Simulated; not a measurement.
# BN: a changed input and its effect

System: BN (P6₃/mmc, 4 atoms in the cell).
Method of run 1: DFT PBE+D3(BJ), scalar-relativistic, plane waves, PAW, no spin polarisation.

The structure derives from an entry of the Crystallography Open Database. Text and figures count atoms from 1; the logs count them from 0 in places.

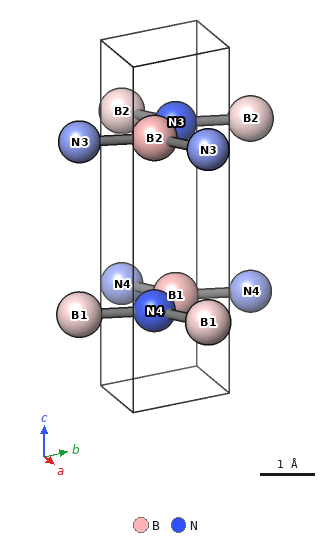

The input geometry (ball-and-stick view of the cell of the calculation, seen slightly off an axis; neighbours outside the cell are drawn fainter; atoms are numbered from 1 in the order of the input). Near neighbours in the crystal (not all of them lie inside the picture): B has 3 N at 1.45 Å; N has 3 B at 1.45 Å.

Input, run 1:
```yaml
crystal:
  lattice:
    - [2.5064380638, 0.0, 0.0]
    - [-1.2532190319, 2.1706390363, 0.0]
    - [0.0, 0.0, 6.6168480153]
  atoms:
    - { symbol: B, position: [0.3333333333, 0.6666666667, 0.25] }
    - { symbol: B, position: [0.6666666667, 0.3333333333, 0.75] }
    - { symbol: "N", position: [0.3333333333, 0.6666666667, 0.75] }
    - { symbol: "N", position: [0.6666666667, 0.3333333333, 0.25] }
basis:
  ecutwfc: 420
kpoints:
  mp_grid: { grid: [12, 12, 4] }
hamiltonian:
  xc: pbe
  dispersion: d3bj
scf:
  occupations: { method: gaussian, width: 0.05 }
output:
  forces: true
  stress: true
  eigenvalues: true
  write_density: true
  write_potential: true
  elf: true
  volumetric_format: npy
```

Launched with:
```bash
dft run input.yaml --threads 1 --pin off --max-ram 2560MiB --backend cpu --events-out ev --progress --plain --runs-dir out
```

Hardware: 1 thread of Intel Xeon (Granite Rapids), 192 GiB of memory available, shared host.

Output, shortened to warnings, some set-up lines, iterations and results (run 1):
```
Basis set: ecut = 420 eV, 713 PW (Γ), exchange–correlation on 36×36×90 points (8 copies of the dense FFT grid, shifted against one another)
Symmetry: 24 space group operations
k-points: 57 of 576
Initial density: superposition of atomic densities (neutral atoms: chi_scale 0, normalization atom), corrected by the library's trained network
[...]
SCF iter   1: F=—  HF=-1085.370818 eV  |F-HF|=—  |Δ(HF+E_count)|=         —  Δρ=1.49e-3  dr2=2.01e-4  ethr=1.77e-3  ⟨swp⟩=6.6  Hψ=4192  notcnv=0
SCF iter   2: F=—  HF=-1085.371844 eV  |F-HF|=—  |Δ(HF+E_count)|=   1.03e-3  Δρ=7.43e-4  dr2=4.11e-5  ethr=1.26e-6  ⟨swp⟩=2.1  Hψ=1559  notcnv=0
SCF iter   3: F=—  HF=-1085.372137 eV  |F-HF|=—  |Δ(HF+E_count)|=   2.93e-4  Δρ=3.43e-4  dr2=8.61e-6  ethr=2.57e-7  ⟨swp⟩=2.0  Hψ=1084  notcnv=0
SCF iter   4: F=-1085.372215 eV  HF=-1085.372215 eV  |F-HF|=1.78e-7  |Δ(HF+E_count)|=   7.83e-5  Δρ=1.76e-5  dr2=4.57e-8  ethr=5.38e-8  ⟨swp⟩=2.1  Hψ=1136  notcnv=0
SCF iter   5: F=-1085.372215 eV  HF=-1085.372215 eV  |F-HF|=5.94e-9  |Δ(HF+E_count)|=   1.98e-7  Δρ=4.08e-6  dr2=3.75e-9  ethr=2.86e-10  ⟨swp⟩=2.0  Hψ=1136  notcnv=0
SCF iter   6: F=-1085.372215 eV  HF=-1085.372215 eV  |F-HF|=2.10e-10  |Δ(HF+E_count)|=   7.80e-9  Δρ=5.06e-7  dr2=4.32e-11  ethr=2.35e-11  ⟨swp⟩=5.1  Hψ=3780  notcnv=0
SCF 1 converged in 6 iterations: F = -1085.372215 eV  dr2 = 4.32e-11
SCF converged after 6 iterations
Free energy (F): -1085.372215 eV
Harris-Foulkes:  -1085.372215 eV  (|F-HF|=2.10e-10)
Internal energy: -1085.372215 eV  (E = F + TS)
E sigma→0 (E₀):  -1085.372215 eV
Fermi energy:    6.901811 eV
--- Per-component energies (eV) ---
  E_band       = -37.515337
  E_kinetic    = 366.653040
  E_local      = -688.980070  (includes V_loc(G=0)·N_el)
  E_nonlocal   = 115.601219
  E_hartree    = 221.822659
  E_xc         = -184.394115
  E_vxc        = -228.774218  (∫ρ·V_xc dr)
  E_paw        = -413.613343  (= ΣΔE_a)
  E_vpaw       = -45.660874  (= ΣTr[D̂ρ^β])
  E_aug_tail   = 0.000205  (compensation charges beyond the density's cutoff)
  E_ewald      = -501.895794
  E_disp       = -0.566016  (pairwise vdW)
  E_smearing   = -0.000000  (= −TS)
  E_closure    = 0.000000  (closes the sum)
  Σ components = -1085.372215   (vs F -1085.372215, Δ=0.00e0)
--- Forces (eV/Å), atoms counted from 1 ---
  atom   1  B      0.00000000     0.00000000    -0.00000000
  atom   2  B     -0.00000000    -0.00000000     0.00000000
  atom   3  N     -0.00000000     0.00000000    -0.00000000
  atom   4  N      0.00000000    -0.00000000     0.00000000
  max |Σ_I F_I| component: 9.25e-18 eV/Å
--- Stress (GPa, compression-positive) ---
       -0.005837      -0.000000       0.000000
       -0.000000      -0.005837      -0.000000
        0.000000      -0.000000      -0.017450
  P = ⅓ Tr σ = -0.0097 GPa (-0.097 kbar)
```

For run 2 the input was changed thus:
```diff
-  mp_grid: { grid: [12, 12, 4] }
+  mp_grid: { grid: [8, 8, 3] }
-  write_density: true
-  write_potential: true
-  elf: true
-  volumetric_format: npy
```

Predict how the results change.

The free energy of run 2 is 0.01 meV per atom higher, which measures how much it depends on this numerical setting. The number of SCF iterations is the same. The irreducible k-points go from 57 to 20.

Output, shortened to warnings, some set-up lines, iterations and results (run 2):
```
Basis set: ecut = 420 eV, 713 PW (Γ), exchange–correlation on 36×36×90 points (8 copies of the dense FFT grid, shifted against one another)
Symmetry: 24 space group operations
k-points: 20 of 192
Initial density: superposition of atomic densities (neutral atoms: chi_scale 0, normalization atom), corrected by the library's trained network
[...]
SCF iter   1: F=—  HF=-1085.370766 eV  |F-HF|=—  |Δ(HF+E_count)|=         —  Δρ=1.49e-3  dr2=1.98e-4  ethr=1.77e-3  ⟨swp⟩=6.6  Hψ=1464  notcnv=0
SCF iter   2: F=—  HF=-1085.371791 eV  |F-HF|=—  |Δ(HF+E_count)|=   1.02e-3  Δρ=7.41e-4  dr2=4.05e-5  ethr=1.24e-6  ⟨swp⟩=2.1  Hψ=555  notcnv=0
SCF iter   3: F=—  HF=-1085.372086 eV  |F-HF|=—  |Δ(HF+E_count)|=   2.95e-4  Δρ=3.39e-4  dr2=8.58e-6  ethr=2.53e-7  ⟨swp⟩=2.0  Hψ=380  notcnv=0
SCF iter   4: F=-1085.372162 eV  HF=-1085.372162 eV  |F-HF|=1.83e-7  |Δ(HF+E_count)|=   7.62e-5  Δρ=1.73e-5  dr2=4.27e-8  ethr=5.36e-8  ⟨swp⟩=2.1  Hψ=400  notcnv=0
SCF iter   5: F=-1085.372162 eV  HF=-1085.372162 eV  |F-HF|=5.86e-9  |Δ(HF+E_count)|=   2.01e-7  Δρ=4.06e-6  dr2=3.74e-9  ethr=2.67e-10  ⟨swp⟩=2.0  Hψ=396  notcnv=0
SCF iter   6: F=-1085.372162 eV  HF=-1085.372162 eV  |F-HF|=1.92e-10  |Δ(HF+E_count)|=   7.72e-9  Δρ=5.11e-7  dr2=4.74e-11  ethr=2.33e-11  ⟨swp⟩=1.4  Hψ=773  notcnv=0
SCF 1 converged in 6 iterations: F = -1085.372162 eV  dr2 = 4.74e-11
SCF converged after 6 iterations
Free energy (F): -1085.372162 eV
Harris-Foulkes:  -1085.372162 eV  (|F-HF|=1.92e-10)
Internal energy: -1085.372162 eV  (E = F + TS)
E sigma→0 (E₀):  -1085.372162 eV
Fermi energy:    6.910781 eV
--- Per-component energies (eV) ---
  E_band       = -37.514225
  E_kinetic    = 366.653321
  E_local      = -688.981539  (includes V_loc(G=0)·N_el)
  E_nonlocal   = 115.601638
  E_hartree    = 221.823650
  E_xc         = -184.393886
  E_vxc        = -228.773916  (∫ρ·V_xc dr)
  E_paw        = -413.613741  (= ΣΔE_a)
  E_vpaw       = -45.661291  (= ΣTr[D̂ρ^β])
  E_aug_tail   = 0.000205  (compensation charges beyond the density's cutoff)
  E_ewald      = -501.895794
  E_disp       = -0.566016  (pairwise vdW)
  E_smearing   = -0.000000  (= −TS)
  E_closure    = 0.000000  (closes the sum)
  Σ components = -1085.372162   (vs F -1085.372162, Δ=0.00e0)
--- Forces (eV/Å), atoms counted from 1 ---
  atom   1  B      0.00000000     0.00000000    -0.00000000
  atom   2  B      0.00000000    -0.00000000     0.00000000
  atom   3  N     -0.00000000     0.00000000    -0.00000000
  atom   4  N     -0.00000000    -0.00000000     0.00000000
  max |Σ_I F_I| component: 1.85e-16 eV/Å
--- Stress (GPa, compression-positive) ---
        0.002978      -0.000000       0.000000
       -0.000000       0.002978      -0.000000
        0.000000      -0.000000      -0.008682
  P = ⅓ Tr σ = -0.0009 GPa (-0.009 kbar)
```

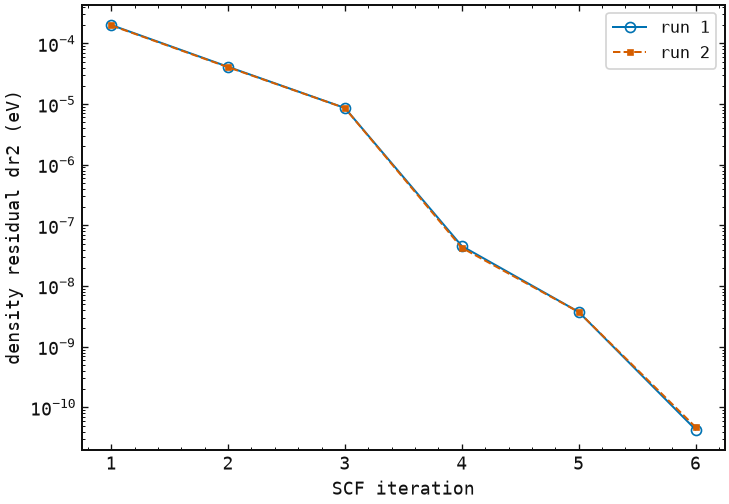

Convergence of the two runs: density residual dr2 against the SCF iteration. Run 1 takes 6 iterations in all, and run 2 takes 6.

The two runs side by side:

| quantity | run 1 | run 2 |
| --- | --- | --- |
| outcome | converged | converged |
| free energy per atom (eV) | −271.3431 | −271.3430 |
| gap on the mesh (eV) | 4.27 | 4.26 |
| pressure (GPa) | −0.01 | 0.00 |
| largest force (eV/Å) | 0.000 | 0.000 |
| SCF iterations | 6 | 6 |
| irreducible k-points | 57 | 20 |
| plane waves at Γ | 713 | 713 |

For run 2: These settings are looser than, or depart from, a standard set-up, so the numbers are not reference values for this system.

Timing: of two timed runs behind this (inputs of 4 atoms), the shorter took 0.4 s of wall time and the longer 0.97 s, on one thread of Intel Xeon 6975P-C (Granite Rapids). Of these: PBE+D3(BJ) single point, 0.97 s. The machines were shared with other jobs. The program was a development build.
